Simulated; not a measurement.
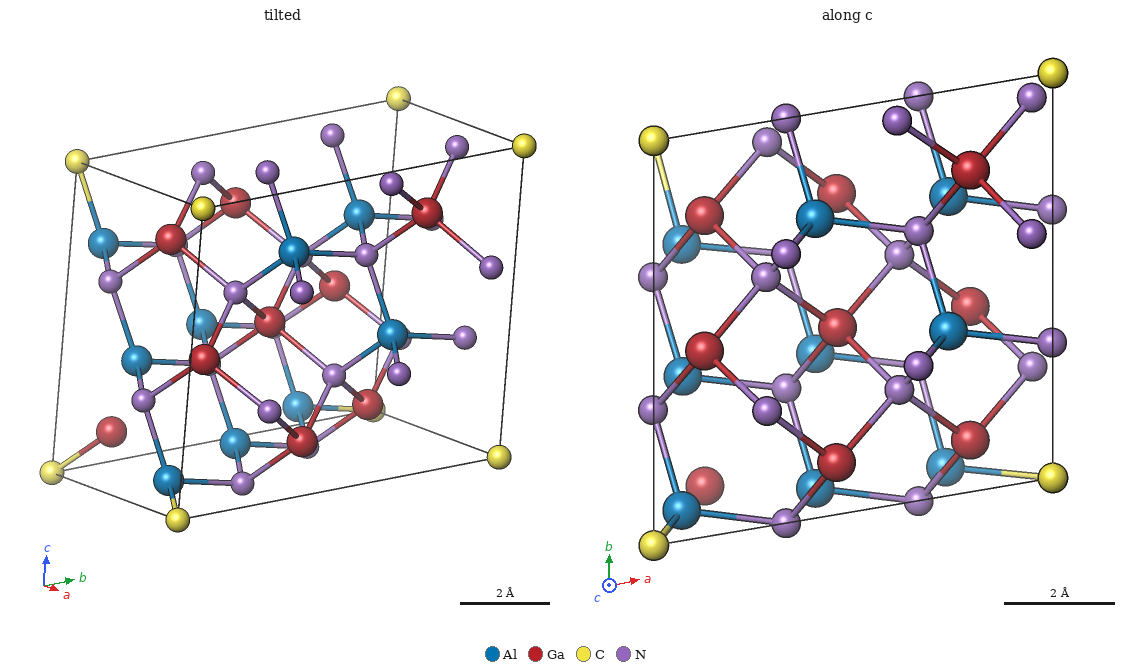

The image is a ball-and-stick drawing of a crystal, viewed slightly off an axis and along the c axis. One simulation cell is framed, with atoms on its boundary repeated.

- Chemical formula Al9Ga9CN17.
- It has 36 atoms to the cell (9 Al, 9 Ga, 1 C, 17 N).
- The neighbours of C are three Al and one Ga in a tetrahedral arrangement (about 2.0 Å to Al, 2.0 Å to Ga).
- The bonds build a three-dimensional framework.

Origin of the cell: a structure listed in the Materials Project, repeated into a supercell with a point defect put in. The atoms were relaxed in a fixed cell with the program, DFT PBE, scalar-relativistic, plane waves, PAW.

Run time: the PBE relaxation behind this (36 atoms in its input) took 5.3 min (wall time) on 4 threads of Intel Xeon at 2.5 GHz (Skylake/Cascade Lake), with a peak memory of 1.6 GiB. The host was shared, and the program was a development build.
